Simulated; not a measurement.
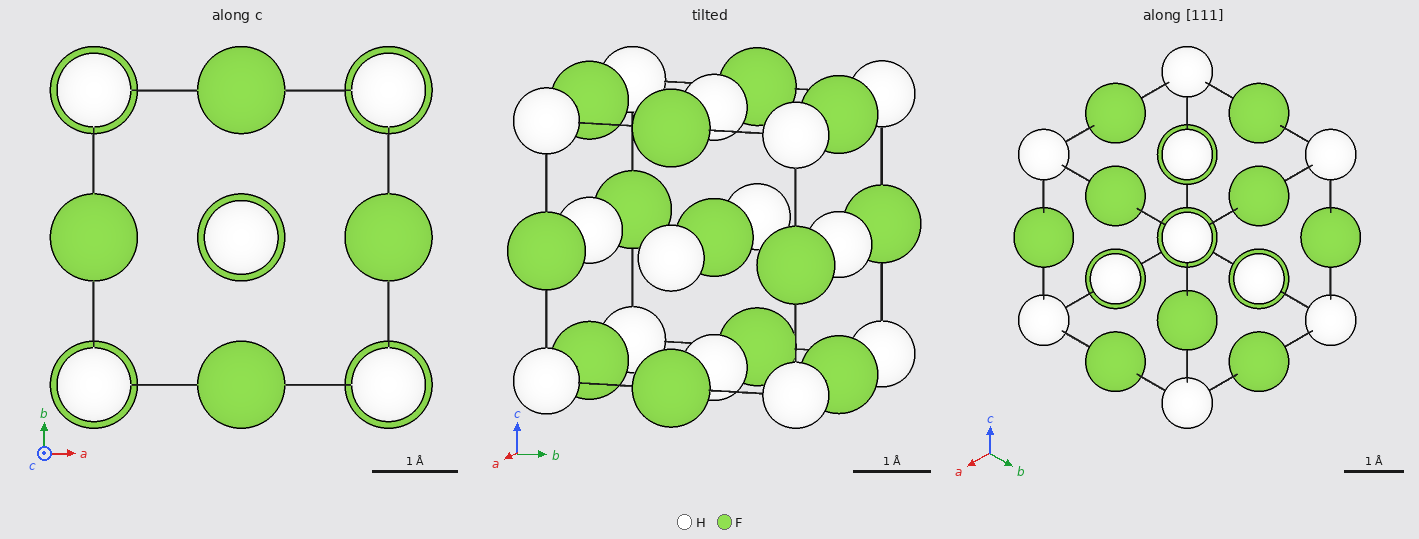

Shown here is a spheres-only view of the crystal, taken along the c axis, slightly off an axis and along [111]. The parallelepiped is the conventional unit cell.

The lattice constants are a = 3.47 Å, b = 3.47 Å, c = 3.47 Å, α = 90.00°, β = 90.00°, γ = 90.00°.

What composition does the cell have?

HF. The cell holds 4 H, 4 F, counting shared atoms by their share.

State the lattice type.

Face-centred cubic.

Give the space group.

Fm-3m (No. 225), with H on 4a and F on 4b.

What is the name of this structure type?

Rock salt (NaCl type).

Starting structure: a structure as deposited in the Crystallography Open Database, with elements exchanged, so it need not be a known form of the compound. The geometry comes from a coarse first relaxation with the program, DFT PBE+D3(BJ), scalar-relativistic, plane waves, PAW.

Time and hardware: a run of the PBE+D3(BJ) cell relaxation behind this (2 atoms in its input) took 3.4 s of wall time on one thread of Arm Neoverse V1, with a peak memory of 0.25 GiB. The host was shared, and the program was a development build.
